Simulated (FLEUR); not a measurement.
**Energy of RhTe along an even scaling of the cell**

System: RhTe (P6₃/mmc, 4 atoms in the cell).
Method: Kohn-Sham DFT of a periodic cell, PBE, all-electron, no spin polarisation (FLEUR MaX-R8.1 (later development tree)).

The 7 runs differ only in the geometry, by an even scaling of the cell at fixed fractional positions. The structure derives from an entry of the Crystallography Open Database.

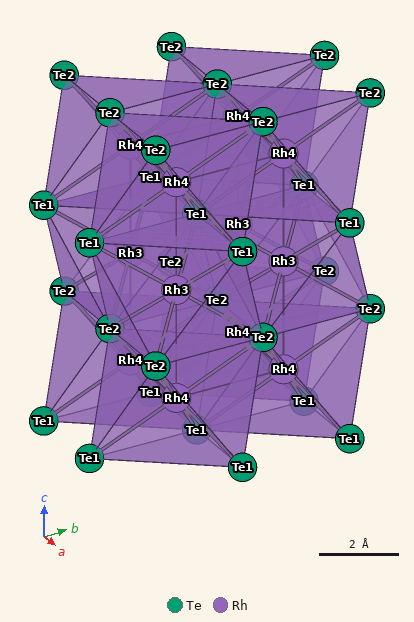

Figure 1. The structure of run 4 (polyhedral view of the cell of the calculation, seen slightly off an axis; polyhedra are completed across the faces of the cell; atoms are numbered from 1 in the order of the input).

### Input of run 4
```
<?xml version="1.0" encoding="UTF-8" standalone="no"?>
<fleurInput fleurInputVersion="0.39">
   <comment>
      TeRh                                                                                                
   </comment>
   <calculationSetup>
      <cutoffs Kmax="3.82" Gmax="11.9" GmaxXC="11.9" numbands="0"/>
      <scfLoop itmax="60" minDistance="0.00001" maxIterBroyd="15" imix="Anderson" alpha="0.05" precondParam="0.0" spinf="2.0" sdNocoIR="T"/>
      <coreElectrons ctail="T" frcor="F" kcrel="0" coretail_lmax="0"/>
      <xcFunctional name="pbe" relativisticCorrections="F"/>
      <magnetism jspins="1"/>
      <soc l_soc="F" theta="0.0" phi="0.0" spav="F"/>
      <expertModes spex="0" secvar="F"/>
      <geometryOptimization l_f="T" forcealpha="1.0" forcemix="BFGS" epsdisp="0.0005" epsforce="0.0002"/>
      <ldaU l_linMix="F" mixParam="0.05" spinf="1.0"/>
   </calculationSetup>
   <cell>
      <bzIntegration valenceElectrons="78.0" mode="hist" fermiSmearingEnergy="0.00183747">
         <kPointListSelection listName="default-1"/>
         <!-- k-points included here -->
         <xi:include xmlns:xi="http://www.w3.org/2001/XInclude" href="kpts.xml"> </xi:include>
      </bzIntegration>
      <!-- symmetry operations included here -->
      <xi:include xmlns:xi="http://www.w3.org/2001/XInclude" href="sym.xml"> </xi:include>
      <bulkLattice scale="1.0">
         <bravaisMatrix>
            <row-1>    7.5400072371539997     0.0000000000000000     0.0000000000000000</row-1>
            <row-2>   -3.7700036185769998     6.5298378120940521     0.0000000000000000</row-2>
            <row-3>    0.0000000000000000     0.0000000000000000    10.6958498652359992</row-3>
         </bravaisMatrix>
      </bulkLattice>
   </cell>
   <atomSpecies>
      <species name="Tellurium (Te)" element="Te" atomicNumber="52">
         <mtSphere radius="2.17" gridPoints="741" logIncrement="0.017"/>
         <atomicCutoffs lmax="9" lnonsphr="7"/>
         <electronConfig flipSpins="F">
            <coreConfig>(1s1/2) (2s1/2) (2p1/2) (2p3/2) (3s1/2) (3p1/2) (3p3/2) (4s1/2) (3d3/2) (3d5/2)</coreConfig>
            <valenceConfig>(4p1/2) (4p3/2) (5s1/2) (4d3/2) (4d5/2) (5p1/2) (5p3/2)</valenceConfig>
            <stateOccupation state="(5p1/2)" spinUp="0.666667" spinDown="0.666667"/>
            <stateOccupation state="(5p3/2)" spinUp="1.333333" spinDown="1.333333"/>
         </electronConfig>
         <energyParameters s="5" p="5" d="5" f="4"/>
         <lo type="SCLO" l="1" n="4" eDeriv="0"/>
         <lo type="SCLO" l="1" n="4" eDeriv="1"/>
         <lo type="SCLO" l="2" n="4" eDeriv="0"/>
         <lo type="SCLO" l="2" n="4" eDeriv="1"/>
         <lo type="SCLO" l="0" n="5" eDeriv="2"/>
         <lo type="SCLO" l="3" n="4" eDeriv="2"/>
      </species>
      <species name="Rhodium (Rh)" element="Rh" atomicNumber="45">
         <mtSphere radius="2.42" gridPoints="823" logIncrement="0.016"/>
         <atomicCutoffs lmax="10" lnonsphr="8"/>
         <electronConfig flipSpins="F">
            <coreConfig>(1s1/2) (2s1/2) (2p1/2) (2p3/2) (3s1/2) (3p1/2) (3p3/2) (3d3/2) (3d5/2)</coreConfig>
            <valenceConfig>(4s1/2) (4p1/2) (4p3/2) (5s1/2) (4d3/2) (4d5/2)</valenceConfig>
            <stateOccupation state="(5s1/2)" spinUp="0.500000" spinDown="0.500000"/>
            <stateOccupation state="(4d3/2)" spinUp="1.600000" spinDown="1.600000"/>
            <stateOccupation state="(4d5/2)" spinUp="2.400000" spinDown="2.400000"/>
         </electronConfig>
         <energyParameters s="5" p="5" d="4" f="4"/>
         <lo type="SCLO" l="0" n="4" eDeriv="0"/>
         <lo type="SCLO" l="1" n="4" eDeriv="0"/>
         <lo type="SCLO" l="1" n="4" eDeriv="1"/>
         <lo type="SCLO" l="2" n="4" eDeriv="2"/>
         <lo type="SCLO" l="3" n="4" eDeriv="2"/>
      </species>
   </atomSpecies>
   <atomGroups>
      <atomGroup species="Tellurium (Te)">
         <relPos label="                   1">-1.000/3.000 1.000/3.000 -1.000/4.000</relPos>
         <relPos label="                   2">1.000/3.000 -1.000/3.000 1.000/4.000</relPos>
         <force calculate="T" relaxXYZ="TTT"/>
      </atomGroup>
      <atomGroup species="Rhodium (Rh)">
         <relPos label="                   3">.0000000000 .0000000000 1.000/2.000</relPos>
         <relPos label="                   4">.0000000000 .0000000000 .0000000000</relPos>
         <force calculate="T" relaxXYZ="TTT"/>
      </atomGroup>
   </atomGroups>
   <output dos="F" band="F" slice="F">
      <checks vchk="F" cdinf="F"/>
      <bandDOS minEnergy="-.5*Htr" maxEnergy="0.5*Htr" sigma="0.015" storeEVData="T"/>
      <vacuumDOS vacdos="F" integ="F" star="F" nstars="0" locx1="0.0" locy1="0.0" locx2="0.0" locy2="0.0" nstm="0" tworkf="0.0"/>
      <unfoldingBand unfoldBand="F" supercellX="1" supercellY="1" supercellZ="1"/>
      <plotting iplot="0" polar="F">
         <plot TwoD="T" vec1="  1.0  0.0  0.0" vec2="  0.0  1.0  0.0" vec3="  0.0  0.0  1.0" zero="  0.0  0.0  0.0" file="plot"/>
      </plotting>
      <chargeDensitySlicing numkpt="0" minEigenval="0.0" maxEigenval="0.0" nnne="0" pallst="F"/>
      <specialOutput eonly="F"/>
      <moessbauerParams electricFieldGradient="T" isomerShift="T" coreHyperfine="T" valenceHyperfine="T"/>
      <magneticCircularDichroism mcd="F" energyLo="-10.0" energyUp="0.0"/>
   </output>
  <!-- We include the file relax.xml here to enable relaxations (see documentation) -->
  <xi:include xmlns:xi="http://www.w3.org/2001/XInclude" href="relax.xml"> <xi:fallback/> </xi:include>
</fleurInput>
```

Command:
```bash
inpgen -f crystal.txt -profile fastHighL; fleur_MPI
```

Run 3 has the same physical settings and fractional positions; its lattice vectors (Å) are:
```
   3.963221    0.000000    0.000000
  -1.981610    3.432250    0.000000
   0.000000    0.000000    5.622012
```

### Results, with one run withheld

```tsv
run	volume per atom (Å³)	free energy per atom, from the lowest run given (meV)
1	18.338	92.97
2	18.729	57.26
3	19.119	?
4	19.509	13.60
5	19.899	3.56
6	20.289	0.00
7	20.679	2.53
```

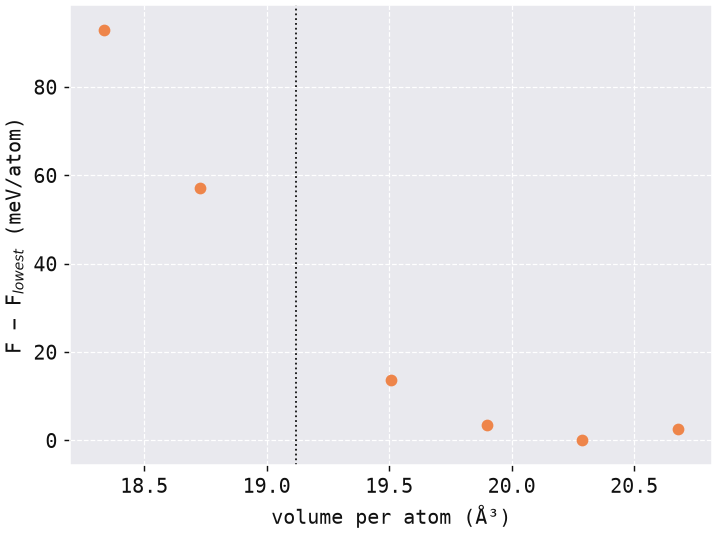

Figure 2. Free energy per atom of the runs given; the dotted line marks run 3.

What should run 3 give?

A cubic polynomial in V^(−2/3) (the Birch–Murnaghan form), fitted to the 6 runs given, misses them by at most 0.06 meV per atom. With x = V^(−2/3) − 0.13782 Å⁻², it reads F = 12.383 + 7101.4 x + 1.0376e+06 x² + 4.5265e+06 x³ (meV per atom). At run 3 it gives 31.21 meV per atom, and the run itself gives 31.55. The fit has its minimum at 20.314 Å³ per atom, where V d²F/dV² gives 125 GPa. Cell shape and fractional positions are held, so this is the stiffness under even scaling; the relaxed bulk modulus wasn't computed.

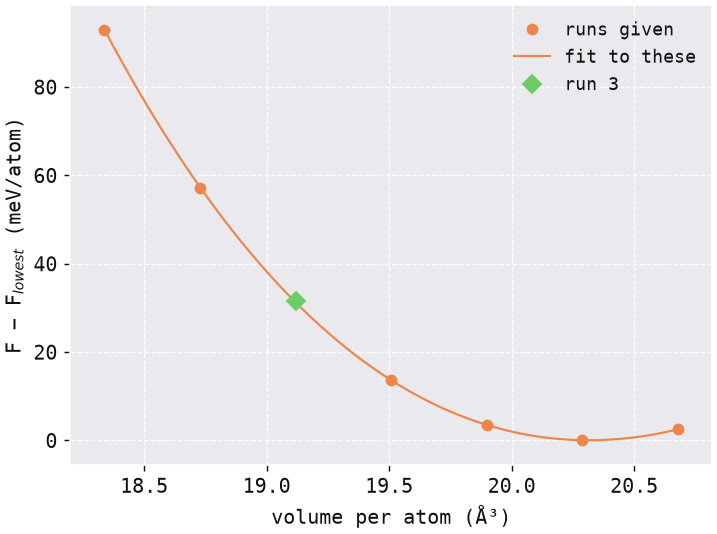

Figure 3. The fit and the withheld run.

### Output (run 3)
```
Welcome to FLEUR        (www.flapw.de)
      MaX-Release 8.1          (www.max-centre.eu)

 ========== k-point set info ==========
 Selected k-point list: default-1
 k-point list type: mesh
 8 x 8 x 5
 Number of k points: 30

 ------------Calculation Setup---------------------------
 Number of MPI-tasks      :            1
 Number of PE/node        :            1
 Number of OMP-threads    :            1
 Most efficient MPI parallelization for:
           1           2           3           5           6          10          15          30
 Additional eigenvalue parallelization possible
 Number of basis functions:          667
 Approximate size of matrices (H+S) per k-point:         0.007 GB
 --------------------------------------------------------

 Iteration:     1   Distance:       9.06082665 me/bohr^3

 Iteration:     2   Distance:       8.49222311 me/bohr^3

 Iteration:     3   Distance:       3.03643594 me/bohr^3

 Iteration:     4   Distance:       0.70857299 me/bohr^3

 Iteration:     5   Distance:       0.53335428 me/bohr^3

 Iteration:     6   Distance:       0.21602934 me/bohr^3

 Iteration:     7   Distance:       0.06389046 me/bohr^3

 Iteration:     8   Distance:       0.06341241 me/bohr^3

 Iteration:     9   Distance:       0.01087161 me/bohr^3

 Iteration:    10   Distance:       0.00610720 me/bohr^3

 Iteration:    11   Distance:       0.00150634 me/bohr^3

 Iteration:    12   Distance:       0.00032466 me/bohr^3

 Iteration:    13   Distance:       0.00028631 me/bohr^3

 Iteration:    14   Distance:       0.00003207 me/bohr^3

 Iteration:    15   Distance:       0.00000754 me/bohr^3

 ********************************************************************
 Run finished successfully
 Stop message:
   all done
 ********************************************************************
```

Wall time of the runs with 4 atoms in the input: PBE equation of state (6 runs), 84 s to 1.7 min each; PBE single point, 2.5 min. They ran on one thread of Arm Neoverse V1. Each time covers all that its run computed. The hosts were shared with other jobs, which can slow a run.
